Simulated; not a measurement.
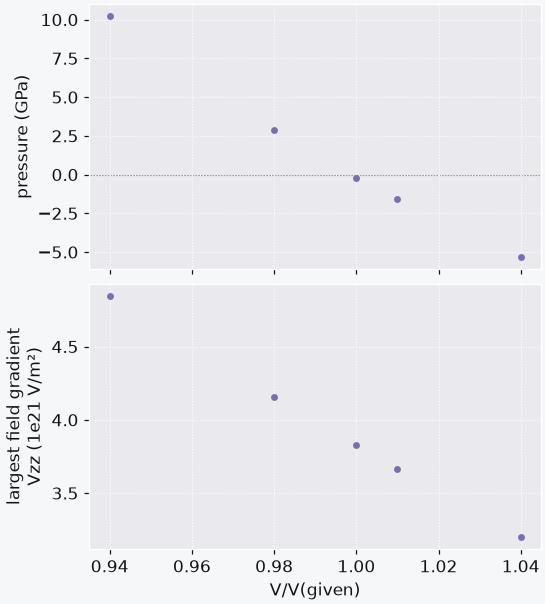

The figure shows the pressure and largest field gradient Vzz against V/V(given) for TeRh, space group P6_3/mmc (No. 194).

Cell as given: a = 3.990 Å, b = 3.990 Å, c = 5.660 Å, α = 90.00°, β = 90.00°, γ = 120.00°; 4 atoms.

How it was computed, with an electronic-structure code: periodic Kohn-Sham DFT of a crystal at fixed atoms, scaled to the stated factor times the given cell; pressure positive in compression. Level: PBEsol.

- method: all-electron PAW
- relativity: scalar
- k mesh: 10×10×6
- occupations: Fermi–Dirac
- smearing width: 0.05 eV
- nucleus: Gaussian

V(given) is 19.51 Å³/atom.

Tabulate the plotted points.

| V/V(given) | pressure (GPa) | largest field gradient Vzz (1e21 V/m²) |
| --- | --- | --- |
| 0.94 | 10.2 | 4.847 |
| 0.98 | 2.9 | 4.157 |
| 1.00 | −0.2 | 3.825 |
| 1.01 | −1.6 | 3.664 |
| 1.04 | −5.3 | 3.202 |

Note: field gradient without spin-orbit coupling on heavy atoms; no gap: field gradients move with the k mesh; no spin-orbit coupling on heavy atoms; the atomic fractions, and in a volume scan the shape, are frozen while scaling, which makes layered, chain and framework solids too stiff.

Time and hardware: 5 timed runs behind this (inputs of 4 atoms) took 6.5 to 14 s of wall time each (median 7.1 s), on one thread of AMD EPYC 9R45 (Zen 5). Launch command: `dft run input.yaml --threads 1 --pin off --max-ram 4096MiB --backend cpu --events-out ev --progress --plain --runs-dir out`. The hosts were shared, so the times are rough. The program was a development build.
